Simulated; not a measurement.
# NaTaO3 (Pm-3m): equation of state with a fit in Python

Where is the equilibrium volume of NaTaO3 (Pm-3m), and how stiff is it? A script is to give an equation of state with a fit; the system is NaTaO3 (Pm-3m).

Program: the Python package of the program. Level of theory: DFT LDA, plane waves, PAW. These are calculated values, not measurements.

## (1) The system

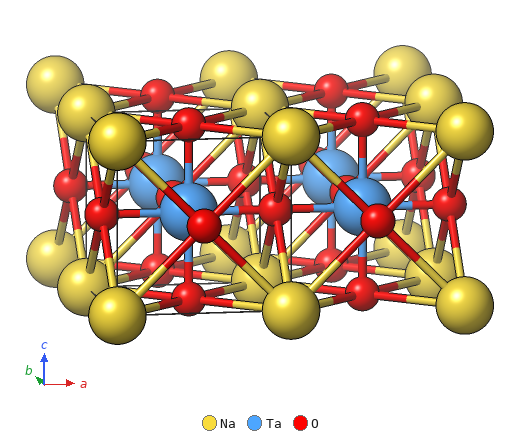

The starting structure, viewed slightly off an axis; sodium yellow, tantalum blue, oxygen red. 2×2×1 cells are drawn. Atoms on cell faces are repeated.

The script holds or builds the structure itself.

## (2) Script

The input, eos_natao3.py:

```python
# -*- coding: utf-8 -*-
"""Energy against volume for NaTaO3, with a fit."""

import dft
import numpy as np
from scipy.optimize import curve_fit

vectors0 = np.array([
    [3.931, 0.0, 0.0],
    [0.0, 3.931, 0.0],
    [0.0, 0.0, 3.931],
])
sites = [
    ("Na", [0.0, 0.0, 0.0]),
    ("Ta", [0.5, 0.5, 0.5]),
    ("O", [0.5, 0.5, 0.0]),
    ("O", [0.0, 0.5, 0.5]),
    ("O", [0.5, 0.0, 0.5]),
]


def build(cell):
    crystal = dft.Crystal(lattice=dft.Lattice.of(cell))
    for symbol, position in sites:
        crystal = crystal.atom(symbol, position)
    return crystal

def vinet(v, e0, v0, b0, b1):
    eta = (v / v0) ** (1 / 3)
    return e0 + 2 * b0 * v0 / (b1 - 1) ** 2 * (2 - (5 + 3 * b1 * (eta - 1) - 3 * eta) * np.exp(-1.5 * (b1 - 1) * (eta - 1)))

# scale the volume, keep shape and fractions
volumes, energies = [], []
for scale in np.linspace(0.92, 1.08, 7):
    cell = vectors0 * scale ** (1 / 3)
    base = (
        build(cell).calculation()
        .functional("lda")
        .accuracy("low")
        .scf(lower_state_search="off")
        .basis(380)
        .occupations("fixed")
        .kpoints(4, 4, 4)
    )
    r = base.run().report
    volumes.append(abs(np.linalg.det(cell)) / len(sites))
    energies.append(r["free_energy_ev"] / len(sites))
    print(f"V = {volumes[-1]:8.4f} A^3/atom  F = {energies[-1]:.5f} eV/atom")

guess = (min(energies), volumes[int(np.argmin(energies))], 0.5, 4.5)
(e0, v0, b0, b1), _ = curve_fit(vinet, np.array(volumes), np.array(energies), p0=guess, maxfev=20000)
print(f"Vinet fit: V0 = {v0:.4f} A^3/atom, B0 = {160.21766 * b0:.1f} GPa, B1 = {b1:.2f}")
print("largest residual", round(1000 * float(np.abs(vinet(np.array(volumes), e0, v0, b0, b1) - energies).max()), 3), "meV/atom")
```

## (3) What the engine is handed

The package turns the script's settings into the engine's input (first run):

```yaml
crystal:
  lattice:
    - [3.823246675866323, 0.0, 0.0]
    - [0.0, 3.823246675866323, 0.0]
    - [0.0, 0.0, 3.823246675866323]
  atoms:
    - { symbol: Na, position: [0.0, 0.0, 0.0] }
    - { symbol: Ta, position: [0.5, 0.5, 0.5] }
    - { symbol: O, position: [0.5, 0.5, 0.0] }
    - { symbol: O, position: [0.0, 0.5, 0.5] }
    - { symbol: O, position: [0.5, 0.0, 0.5] }
accuracy: low
basis:
  ecutwfc: 380.0
kpoints:
  mp_grid:
    grid: [4, 4, 4]
hamiltonian:
  xc: lda
scf:
  lower_state_search: "off"
  occupations:
    method: fixed
```

## (4) Launch

Command:

```
$ python eos_natao3.py
```

Standard output:

```text
DeckWarning: basis.ecutwfc = 380 eV is below the records' recommended 420 eV, and the density's cutoff is lower with it unless basis.ecutrho_ratio is high enough to keep the records' density cutoff: compare with a run at a higher cutoff
V =  11.1770 A^3/atom  F = -2564.11017 eV/atom
V =  11.5010 A^3/atom  F = -2564.13933 eV/atom
V =  11.8250 A^3/atom  F = -2564.15203 eV/atom
V =  12.1490 A^3/atom  F = -2564.15186 eV/atom
V =  12.4729 A^3/atom  F = -2564.14267 eV/atom
V =  12.7969 A^3/atom  F = -2564.12190 eV/atom
V =  13.1209 A^3/atom  F = -2564.09325 eV/atom
Vinet fit: V0 = 11.9986 A^3/atom, B0 = 218.0 GPa, B1 = 4.50
largest residual 0.803 meV/atom
```

(Warnings from the package without file and line.)

Run time: 3.6 s. Hardware: 1 thread, shared host.

## (5) What changed from run to run

The engine's inputs for some of the other runs:

Run 2, against run 1:

```diff
@@ -3,3 +3,3 @@
-    - [3.823246675866323, 0.0, 0.0]
-    - [0.0, 3.823246675866323, 0.0]
-    - [0.0, 0.0, 3.823246675866323]
+    - [3.859834991607238, 0.0, 0.0]
+    - [0.0, 3.859834991607238, 0.0]
+    - [0.0, 0.0, 3.859834991607238]
```

Run 4, against run 1:

```diff
@@ -3,3 +3,3 @@
-    - [3.823246675866323, 0.0, 0.0]
-    - [0.0, 3.823246675866323, 0.0]
-    - [0.0, 0.0, 3.823246675866323]
+    - [3.931, 0.0, 0.0]
+    - [0.0, 3.931, 0.0]
+    - [0.0, 0.0, 3.931]
```

Run 6, against run 1:

```diff
@@ -3,3 +3,3 @@
-    - [3.823246675866323, 0.0, 0.0]
-    - [0.0, 3.823246675866323, 0.0]
-    - [0.0, 0.0, 3.823246675866323]
+    - [3.9996776061798656, 0.0, 0.0]
+    - [0.0, 3.9996776061798656, 0.0]
+    - [0.0, 0.0, 3.9996776061798656]
```

Lines on the test bed's own set-up are left out of the output.

A comment line of the script is reworded here; the code is as run.

## (6) The engine's runs

The 7 runs, in the order started:

```
run  volume (Å³/atom)  energy from run 3 (meV/atom)  gap on the mesh (eV)  SCF cycles  CPU time (s)
  1            11.177                         41.86                  2.42           7          0.34
  2            11.501                         12.70                  2.36           7          0.28
  3            11.825                          0.00                  2.29           7          0.29
  4            12.149                          0.17                  2.24           7          0.29
  5            12.473                          9.35                  2.18           7          0.32
  6            12.797                         30.13                  2.11           7          0.29
  7            13.121                         58.77                  2.05           7          0.31
```

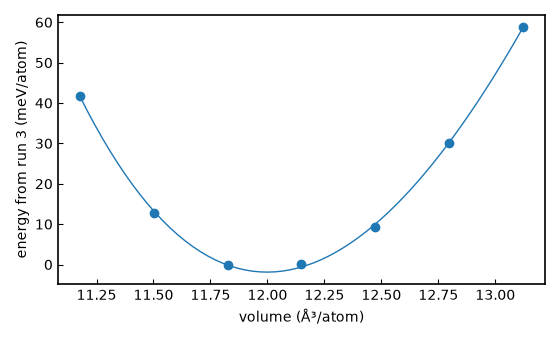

Energy against volume; the line is a third-order Birch-Murnaghan fit.

## (7) Summary of results

| quantity | value |
| --- | --- |
| runs compared | 7 |
| range of energy | 58.77 meV/atom |
| lowest point, volume (Å³/atom) | 11.825 |
| equilibrium volume (fit) | 12.00 Å³/atom |
| bulk modulus (fit) | 218 GPa |

A third-order Birch-Murnaghan fit through the 7 points (the script's own form differs a little) has its minimum at 12.00 Å³ an atom, 1.2 % below the typed cell, with a bulk modulus of 218 GPa and dB/dP = 4.5. From that minimum the energy rises by 43.7 meV an atom on the compressed side and 60.7 meV on the expanded side. Notes:
- The cutoff lies under the one recommended for these potentials.
- No spin polarisation was allowed.
- Under the recommended cutoff a pressure can be off by several GPa, even in sign.
- Spin-orbit coupling, which matters for elements this heavy, is left out.
